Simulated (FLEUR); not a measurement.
# DyAs (Fm-3m) in FLEUR: single point with PBE

Aim: the single point of DyAs with PBE.

Program: FLEUR MaX-R8.1 (later development tree). These are calculated values, not measurements. Logs are shortened: lines on timing, memory, paths and dates and some standing lists are left out, and cuts for length are marked.

## (1) The crystal as given

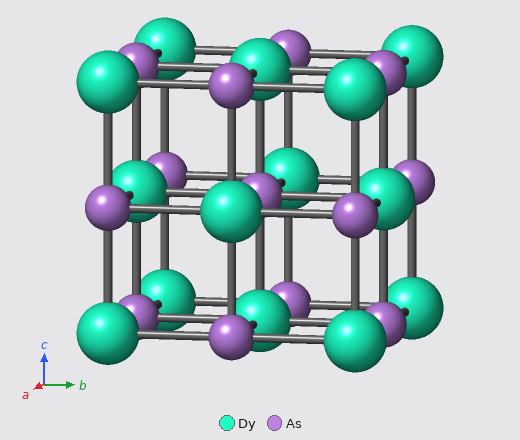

The structure, seen slightly off an axis (dysprosium teal, arsenic purple).

## (2) Single point, PBE, collinear spin, ferromagnetic start

inp.xml reads:

```xml
<?xml version="1.0" encoding="UTF-8" standalone="no"?>
<fleurInput fleurInputVersion="0.39">
   <comment>
      DyAs                                                                                                
   </comment>
   <calculationSetup>
      <cutoffs Kmax="4.36" Gmax="13.5" GmaxXC="13.5" numbands="0"/>
      <scfLoop itmax="60" minDistance="0.00001" maxIterBroyd="15" imix="Anderson" alpha="0.05" precondParam="0.0" spinf="2.0" sdNocoIR="T"/>
      <coreElectrons ctail="T" frcor="F" kcrel="0" coretail_lmax="0"/>
      <xcFunctional name="pbe" relativisticCorrections="F"/>
      <magnetism jspins="2"/>
      <soc l_soc="F" theta="0.0" phi="0.0" spav="F"/>
      <expertModes spex="0" secvar="F"/>
      <geometryOptimization l_f="T" forcealpha="1.0" forcemix="BFGS" epsdisp="0.0005" epsforce="0.0002"/>
      <ldaU l_linMix="F" mixParam="0.05" spinf="1.0"/>
   </calculationSetup>
   <cell>
      <bzIntegration valenceElectrons="41.0" mode="hist" fermiSmearingEnergy="0.00183747">
         <kPointListSelection listName="default-1"/>
         <!-- k-points included here -->
         <xi:include xmlns:xi="http://www.w3.org/2001/XInclude" href="kpts.xml"> </xi:include>
      </bzIntegration>
      <!-- symmetry operations included here -->
      <xi:include xmlns:xi="http://www.w3.org/2001/XInclude" href="sym.xml"> </xi:include>
      <bulkLattice scale="1.0">
         <bravaisMatrix>
            <row-1>    0.0000000000000000     5.4613085000939998     5.4613085000939998</row-1>
            <row-2>    5.4613085000939998     0.0000000000000000     5.4613085000939998</row-2>
            <row-3>    5.4613085000939998     5.4613085000939998     0.0000000000000000</row-3>
         </bravaisMatrix>
      </bulkLattice>
   </cell>
   <atomSpecies>
      <species name="Dysprosium6.501" element="Dy" atomicNumber="66">
         <mtSphere radius="2.65" gridPoints="879" logIncrement="0.015"/>
         <atomicCutoffs lmax="10" lnonsphr="10"/>
         <electronConfig flipSpins="F">
            <coreConfig>(1s1/2) (2s1/2) (2p1/2) (2p3/2) (3s1/2) (3p1/2) (3p3/2) (4s1/2) (3d3/2) (3d5/2) (4p1/2) (4p3/2) (4d3/2) (4d5/2)</coreConfig>
            <valenceConfig>(5s1/2) (5p1/2) (5p3/2) (6s1/2) (4f5/2) (4f7/2)</valenceConfig>
            <stateOccupation state="(4f5/2)" spinUp="3.0" spinDown="1.2857142857143"/>
            <stateOccupation state="(4f7/2)" spinUp="4.0" spinDown="1.7142857142857"/>
         </electronConfig>
         <energyParameters s="6" p="5" d="5" f="4"/>
         <lo type="SCLO" l="0" n="5" eDeriv="0"/>
         <lo type="HELO" l="1" n="6" eDeriv="0"/>
         <lo type="HELO" l="1" n="6" eDeriv="1"/>
         <lo type="SCLO" l="2" n="5" eDeriv="2"/>
         <lo type="SCLO" l="3" n="4" eDeriv="2"/>
      </species>
      <species name="Arsenic (As)" element="As" atomicNumber="33">
         <mtSphere radius="2.25" gridPoints="767" logIncrement="0.016"/>
         <atomicCutoffs lmax="9" lnonsphr="9"/>
         <electronConfig flipSpins="F">
            <coreConfig>(1s1/2) (2s1/2) (2p1/2) (2p3/2) (3s1/2)</coreConfig>
            <valenceConfig>(3p1/2) (3p3/2) (4s1/2) (3d3/2) (3d5/2) (4p1/2) (4p3/2)</valenceConfig>
            <stateOccupation state="(4p1/2)" spinUp="0.500000" spinDown="0.500000"/>
            <stateOccupation state="(4p3/2)" spinUp="1.000000" spinDown="1.000000"/>
         </electronConfig>
         <energyParameters s="4" p="4" d="3" f="4"/>
         <lo type="SCLO" l="1" n="3" eDeriv="0"/>
         <lo type="SCLO" l="1" n="3" eDeriv="1"/>
         <lo type="HELO" l="2" n="4" eDeriv="0"/>
         <lo type="HELO" l="2" n="4" eDeriv="1"/>
         <lo type="SCLO" l="0" n="4" eDeriv="2"/>
         <lo type="SCLO" l="3" n="4" eDeriv="2"/>
      </species>
   </atomSpecies>
   <atomGroups>
      <atomGroup species="Dysprosium6.501">
         <relPos label="                   1">.0000000000 .0000000000 .0000000000</relPos>
         <force calculate="T" relaxXYZ="TTT"/>
      </atomGroup>
      <atomGroup species="Arsenic (As)">
         <relPos label="                   2">1.000/2.000 1.000/2.000 1.000/2.000</relPos>
         <force calculate="T" relaxXYZ="TTT"/>
      </atomGroup>
   </atomGroups>
   <output dos="F" band="F" slice="F">
      <checks vchk="F" cdinf="F"/>
      <bandDOS minEnergy="-.5*Htr" maxEnergy="0.5*Htr" sigma="0.015" storeEVData="T"/>
      <vacuumDOS vacdos="F" integ="F" star="F" nstars="0" locx1="0.0" locy1="0.0" locx2="0.0" locy2="0.0" nstm="0" tworkf="0.0"/>
      <unfoldingBand unfoldBand="F" supercellX="1" supercellY="1" supercellZ="1"/>
      <plotting iplot="0" polar="F">
         <plot TwoD="T" vec1="  1.0  0.0  0.0" vec2="  0.0  1.0  0.0" vec3="  0.0  0.0  1.0" zero="  0.0  0.0  0.0" file="plot"/>
      </plotting>
      <chargeDensitySlicing numkpt="0" minEigenval="0.0" maxEigenval="0.0" nnne="0" pallst="F"/>
      <specialOutput eonly="F"/>
      <moessbauerParams electricFieldGradient="T" isomerShift="T" coreHyperfine="T" valenceHyperfine="T"/>
      <magneticCircularDichroism mcd="F" energyLo="-10.0" energyUp="0.0"/>
   </output>
  <!-- We include the file relax.xml here to enable relaxations (see documentation) -->
  <xi:include xmlns:xi="http://www.w3.org/2001/XInclude" href="relax.xml"> <xi:fallback/> </xi:include>
</fleurInput>
```

crystal.txt reads:

```
DyAs
&input cartesian=F /
0.0000000000  2.8900000000  2.8900000000
2.8900000000  0.0000000000  2.8900000000
2.8900000000  2.8900000000  0.0000000000
1.8897261246
1.0 1.0 1.0

2
66 0.0000000000  0.0000000000  0.0000000000 : 6.501
33 0.5000000000  0.5000000000  0.5000000000

&kpt div1=8 div2=8 div3=8 gamma=T /
```

Potentials or basis: all-electron, FLAPW.

Run with:

```sh
$ inpgen -f crystal.txt -profile fastHighL
$ # inp.xml edited to the form shown
$ fleur_MPI
```

Standard output:

```text
Welcome to FLEUR        (www.flapw.de)
      MaX-Release 8.1          (www.max-centre.eu)

 ========== k-point set info ==========
 Selected k-point list: default-1
 k-point list type: mesh
 8 x 8 x 8
 Number of k points: 29

 ------------Calculation Setup---------------------------
 Number of MPI-tasks      :            1
 Number of PE/node        :            1
 Number of OMP-threads    :            1
 Most efficient MPI parallelization for:
           1          29
 Additional eigenvalue parallelization possible
 Number of basis functions:          553
 Approximate size of matrices (H+S) per k-point:         0.005 GB
 --------------------------------------------------------
 Iteration:     1   Distance:      72.92044769 me/bohr^3
 Iteration:     2   Distance:      41.64253020 me/bohr^3
 Iteration:     3   Distance:      17.23901183 me/bohr^3
 Iteration:     4   Distance:      11.99495659 me/bohr^3
 Iteration:     5   Distance:       3.51728077 me/bohr^3
 Iteration:     6   Distance:       2.96542023 me/bohr^3
 Iteration:     7   Distance:       4.38496918 me/bohr^3
 Iteration:     8   Distance:       7.30116998 me/bohr^3
 Iteration:     9   Distance:       2.54769148 me/bohr^3
 Iteration:    10   Distance:       2.52585062 me/bohr^3
 Iteration:    11   Distance:       5.55961447 me/bohr^3
 Iteration:    12   Distance:       2.13277295 me/bohr^3
 Iteration:    13   Distance:       1.35971881 me/bohr^3
 Iteration:    14   Distance:       1.49378269 me/bohr^3
 Iteration:    15   Distance:       0.31018721 me/bohr^3
 Iteration:    16   Distance:       0.27104717 me/bohr^3
 Iteration:    17   Distance:       0.27215150 me/bohr^3
 Iteration:    18   Distance:       0.18012870 me/bohr^3
 Iteration:    19   Distance:       0.07376957 me/bohr^3
 Iteration:    20   Distance:       0.09025504 me/bohr^3
 Iteration:    21   Distance:       0.07271702 me/bohr^3
 Iteration:    22   Distance:       0.02358524 me/bohr^3
 Iteration:    23   Distance:       0.05127028 me/bohr^3
 Iteration:    24   Distance:       0.02225292 me/bohr^3
 Iteration:    25   Distance:       0.00707215 me/bohr^3
 Iteration:    26   Distance:       0.00981692 me/bohr^3
 Iteration:    27   Distance:       0.00276219 me/bohr^3
 Iteration:    28   Distance:       0.00120584 me/bohr^3
 Iteration:    29   Distance:       0.00101882 me/bohr^3
 Iteration:    30   Distance:       0.00102688 me/bohr^3
 Iteration:    31   Distance:       0.00103675 me/bohr^3
 Iteration:    32   Distance:       0.00093553 me/bohr^3
 Iteration:    33   Distance:       0.00029550 me/bohr^3
 Iteration:    34   Distance:       0.00009883 me/bohr^3
 Iteration:    35   Distance:       0.00004935 me/bohr^3
 Iteration:    36   Distance:       0.00003294 me/bohr^3
 Iteration:    37   Distance:       0.00001135 me/bohr^3
 Iteration:    38   Distance:       0.00000309 me/bohr^3

 ********************************************************************
 Run finished successfully
 Stop message:
   Structural relaxation: Done
 ********************************************************************
```

It took 4.7 min on 1 thread of Intel Xeon 6975P-C (Granite Rapids), shared host; peak memory 0.09 GiB.

Results:

| Item | Value |
| --- | --- |
| Free energy | -392648.7447 eV |
| Band gap on the k mesh | none (metal or under the smearing width) |
| Net moment | 4.92 μB per cell |
| Site moments | Dy +4.83; As +0.02 μB |
| Valence electrons inside the program's atomic spheres | Dy 17.86; As 19.20 (radii Dy 2.65, As 2.25 bohr) |

Levels at points of the mesh, in eV from the Fermi level:
Spin up:
```
           k point  band 21  band 22  band 23  band 24  band 25  band 26
(0.00, 0.00, 0.00)     0.92     0.92     0.92     1.75     1.75     1.75
(0.00, 0.00, 0.50)    -3.49    -1.86    -1.86     4.23     4.38     4.38
(0.00, 0.50, 0.50)    -2.47    -0.31    -0.31    -0.22     3.76     4.24
```
Spin down:
| k point | band 13 | band 14 | band 15 | band 16 | band 17 | band 18 | band 19 | band 20 | band 21 | band 22 |
| --- | --- | --- | --- | --- | --- | --- | --- | --- | --- | --- |
| (0.00, 0.00, 0.00) | -10.83 | -0.57 | -0.57 | -0.57 | -0.06 | 0.09 | 0.09 | 0.09 | 1.56 | 1.56 |
| (0.00, 0.00, 0.50) | -9.24 | -4.13 | -1.69 | -1.69 | -0.04 | -0.01 | -0.01 | 0.07 | 0.07 | 0.08 |
| (0.00, 0.50, 0.50) | -9.87 | -2.26 | -0.84 | -0.84 | 0.01 | 0.04 | 0.04 | 0.05 | 0.05 | 0.05 |

Core levels (eV from the Fermi level):
```tsv
atom	levels
1 Dy	1s1/2 -53602.0, 2s1/2 -8920.7, 2p1/2 -8483.2, 2p3/2 -7682.9, 3s1/2 -1986.7, 3p1/2 -1796.0, 3p3/2 -1629.9, 4s1/2 -394.6, 3d3/2 -1302.3, 3d5/2 -1266.0, 4p1/2 -319.4, 4p3/2 -282.1, 4d3/2 -158.3, 4d5/2 -151.5
2 As	1s1/2 -11709.8, 2s1/2 -1479.9, 2p1/2 -1321.5, 2p3/2 -1284.9, 3s1/2 -183.9
```

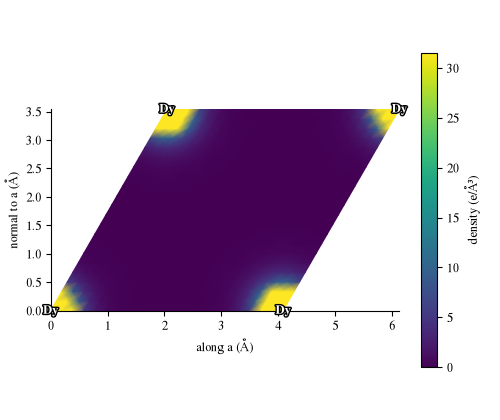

Electron density as the program wrote it (all-electron density) in the ac plane at y = 0.000 (fractional), which holds Dy.

Caveat: the magnetic or orbital state may not be the lowest; spin-orbit coupling is left out, which moves the levels of the heavy elements; without U or exact exchange the open f shell lies at the Fermi level, which spoils levels, moments and volumes. The state reached can hang on the start; a lower one may exist.
